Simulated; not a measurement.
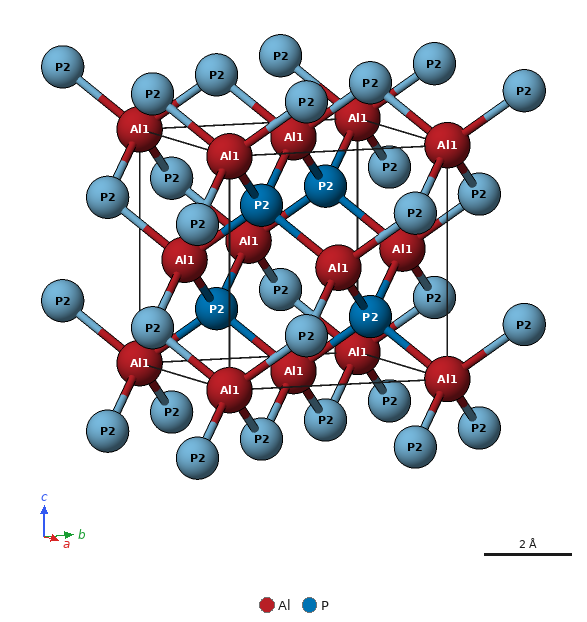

Figure 1. The structure as given in the input (ball-and-stick view of the cell 4 times as large as that of the calculation, set on its symmetry axes, seen slightly off an axis; neighbours outside the cell are drawn fainter; atoms are numbered from 1 in the order of the input). Near neighbours in the crystal (not all of them lie inside the picture): Al has 4 P at 2.35 Å; P has 4 Al at 2.35 Å.

# Single-point calculation of AlP

System: AlP (2 atoms in the cell).
Method: DFT, PBEsol, plane waves, PAW, no spin polarisation.

The structure derives from an entry of the Crystallography Open Database. Figures and captions count atoms from 1; the log counts them from 0 in places.

### What the program printed
```
Warning: output.stress: scf.convergence.dr2_threshold = 1e-8 eV is looser than the 2e-10 eV advised for a printed stress (1e-10 eV for each atom of the cell: 2). What an SCF threshold leaves in a stress goes as its square root, and in the free energy as the threshold itself, and one threshold admits the most on a small cell: of the crystals measured, under no hybrid functional and no lock of the moments, on runs that ended without the residual-converged pass, on stresses that held no estimate of that error, the worst erred by over 100 MPa in a component at 1e-7 eV an atom and by under 5 at 1e-10. Set scf.convergence.dr2_threshold to 2e-10 eV or tighter. The threshold is an SCF's pass mark: one that does not reach it within its budget of iterations ends unconverged, or closes short of it on a stop that the run arms, and scf.convergence.dr2_threshold's page says what that costs each kind of run
Engine: dft, x86_64-unknown-linux-gnu
Pseudopotentials: kind: paw
Pseudopotential: Al, paw, valence charge 3, recommended cutoff 420 eV (normal), Al.paw
Pseudopotential: P, paw, valence charge 5, recommended cutoff 420 eV (normal), P.paw
Functional definition: PBEsol
  exchange = pbesol_x
  correlation = pbesol_c
Crystal: 2 atoms, lattice volume = 40.036 Å³
Basis set: ecut = 420 eV, 749 PW (Γ), exchange–correlation on 54×54×54 points (8 copies of the dense FFT grid, shifted against one another)
Bands: 8, of which v1, the nominal top of the filled ones, is band 4 counted from 1 (3 counted from 0)
Symmetry: 24 space group operations
Space group: F-43m (ITA 216), of the structure as read, at distance tolerance 3.4e-5 Å
k-points: 4 of 27 (time reversal used)
Non-local potential: Al, projectors of the file, l = 0: 2, l = 1: 2, l = 2: 1
Non-local potential: P, projectors of the file, l = 0: 2, l = 1: 2, l = 2: 2
PAW form: soft (Blöchl's): semilocal exchange-correlation on the pseudo side does not see the compensation charge
PAW frozen core: Al, regenerated for the run's functional, and the local potential with it (the file was generated under x = pbe(κ = 0.804, μ = 0.2195149727645171), c = pbe(β = 0.06672455060314922))
PAW frozen core: P, regenerated for the run's functional, and the local potential with it (the file was generated under x = pbe(κ = 0.804, μ = 0.2195149727645171), c = pbe(β = 0.06672455060314922))
PAW one-centre angular grid: Al, 110 points (default); XC on 64 Gauss nodes
PAW one-centre angular grid: P, 110 points (default); XC on 64 Gauss nodes
Initial density: superposition of atomic densities (neutral atoms: chi_scale 0, normalization atom), corrected by the library's trained network
Initial wavefunctions: pseudopotential atomic-orbital guess
Functional: x = pbesol(κ = 0.804, μ = 0.12345679012345678), c = pbesol(β = 0.046)
SCF iter   1: F=—  HF=-1265.329575 eV  |F-HF|=—  |Δ(HF+E_count)|=         —  Δρ=1.97e-3  dr2=2.61e-3  ethr=1.77e-3  ⟨swp⟩=5.0  Hψ=233  notcnv=0  defer=6
preconditioner: auto → none  [insulator: Δε(μ)=2.034 eV  Ē_g=10.075 eV  n_scr=8 (ndim 8)  ℏωp=16.6 eV  f_vac=0.000  ε∞_Penn≈3.7]
SCF iter   2: F=—  HF=-1265.329028 eV  |F-HF|=—  |Δ(HF+E_count)|=   5.47e-4  Δρ=7.07e-4  dr2=1.36e-4  ethr=3.26e-5  ⟨swp⟩=3.0  Hψ=95  notcnv=0  defer=6
SCF iter   3: F=—  HF=-1265.329028 eV  |F-HF|=—  |Δ(HF+E_count)|=   3.42e-7  Δρ=3.19e-4  dr2=2.45e-5  ethr=1.70e-6  ⟨swp⟩=2.0  Hψ=42  notcnv=0  defer=5
SCF iter   4: F=—  HF=-1265.329024 eV  |F-HF|=—  |Δ(HF+E_count)|=   3.88e-6  Δρ=7.97e-5  dr2=1.67e-6  ethr=3.07e-7  ⟨swp⟩=2.0  Hψ=47  notcnv=0  defer=4
SCF iter   5: F=—  HF=-1265.329026 eV  |F-HF|=—  |Δ(HF+E_count)|=   1.46e-6  Δρ=1.13e-5  dr2=3.62e-8  ethr=2.09e-8  ⟨swp⟩=2.2  Hψ=49  notcnv=0  defer=4
SCF iter   6: F=-1265.329026 eV  HF=-1265.329026 eV  |F-HF|=9.39e-11  |Δ(HF+E_count)|=   2.36e-8  Δρ=6.58e-7  dr2=1.51e-10  ethr=1.25e-10  ⟨swp⟩=8.2  Hψ=216  notcnv=0
SCF 1 converged in 6 iterations: F = -1265.329026 eV  dr2 = 1.51e-10
  greatest PAW one-centre occupation: 0.767 electrons in one spin orbital (limit 2), on the P atom at site 1 (counted from 0), in its partial waves of l = 0
SCF converged after 6 iterations
Free energy (F): -1265.329026 eV
Harris-Foulkes:  -1265.329026 eV  (|F-HF|=9.39e-11)
Internal energy: -1265.329026 eV  (E = F + TS)
E sigma→0 (E₀):  -1265.329026 eV
Fermi energy:    5.266996 eV
--- Per-component energies (eV) ---
  E_band       = 6.332467
  E_kinetic    = 95.569668
  E_local      = -82.182848  (includes V_loc(G=0)·N_el)
  E_nonlocal   = 44.918304
  E_hartree    = 25.115935
  E_xc         = -101.089347
  E_vxc        = -90.717440  (∫ρ·V_xc dr)
  E_paw        = -1009.152437  (= ΣΔE_a)
  E_vpaw       = -11.487009  (= ΣTr[D̂ρ^β])
  E_aug_tail   = 0.000001  (compensation charges beyond the density's cutoff)
  E_ewald      = -238.573536
  E_core_change = 0.065235  (= ΣΔE_core)
  E_smearing   = -0.000000  (= −TS)
  E_closure    = 0.000000  (closes the sum)
  Σ components = -1265.329026   (vs F -1265.329026, Δ=0.00e0)
--- Forces (eV/Å), atoms counted from 1 ---
  atom   1  Al    -0.00000000     0.00000000     0.00000000
  atom   2  P      0.00000000     0.00000000    -0.00000000
  max |Σ_I F_I| component: 1.85e-17 eV/Å
--- Stress (GPa, compression-positive) ---
        3.532229       0.000000      -0.000000
        0.000000       3.532229       0.000000
       -0.000000       0.000000       3.532229
  P = ⅓ Tr σ = 3.5322 GPa (35.322 kbar)
--- Band table (eV) ---
  k-point 0: bands = ["-6.3691", "5.2670", "5.2670", "5.2670", "8.5742", "9.7146", "9.7146", "9.7146"]
  k-point 1: bands = ["-5.2333", "0.8018", "4.6320", "4.6320", "8.2391", "10.1769", "10.1769", "13.1073"]
  k-point 2: bands = ["-4.8278", "1.1711", "3.4674", "3.4674", "7.2721", "8.2715", "13.6814", "13.6814"]
  k-point 3: bands = ["-4.0857", "0.2481", "1.5745", "3.7404", "7.8993", "11.5745", "12.7625", "13.0584"]
```

This output came from the following input.

### Input file
```yaml
crystal:
  lattice:
    - [0.0, 2.715222595, 2.715222595]
    - [2.715222595, 0.0, 2.715222595]
    - [2.715222595, 2.715222595, 0.0]
  atoms:
    - { symbol: Al, position: [0.0, 0.0, 0.0] }
    - { symbol: P, position: [0.75, 0.75, 0.75] }
basis:
  ecutwfc: 420
kpoints:
  mp_grid: { grid: [3, 3, 3] }
hamiltonian:
  xc: pbesol
scf:
  occupations: { method: fixed }
  convergence: { dr2_threshold: 1.0e-08 }
output:
  forces: true
  eigenvalues: true
  stress: true
```

Command:
```bash
dft run input.yaml --threads 1 --pin off --max-ram 3072MiB --backend cpu --events-out ev --progress --plain --runs-dir out
```

### Results in brief

- outcome: converged
- space group (tolerance 0.01 Å): F-43m (216)
- electrons treated: 8
- free energy: −1265.3290 eV
- Fermi energy: 5.267 eV
- gap on the k-point mesh: 2.01 eV
- pressure: 3.53 GPa
- largest force (length of the vector): under 0.001 eV/Å
- hardware: 1 thread of Intel Xeon @ 2.50GHz (Skylake/Cascade Lake), 189 GiB of memory available, shared host
- wall time: 1.4 s
- peak memory: 0.27 GiB

### Remarks

Settings chosen away from the usual ones: scf.convergence.dr2_threshold set to 1e-08; kpoints.mp_grid.grid set to [3, 3, 3] (from [8, 8, 8]). These settings are looser than, or depart from, a standard set-up, so the numbers are not reference values for this system. The program warns: the SCF threshold is looser than advised for the printed stress.
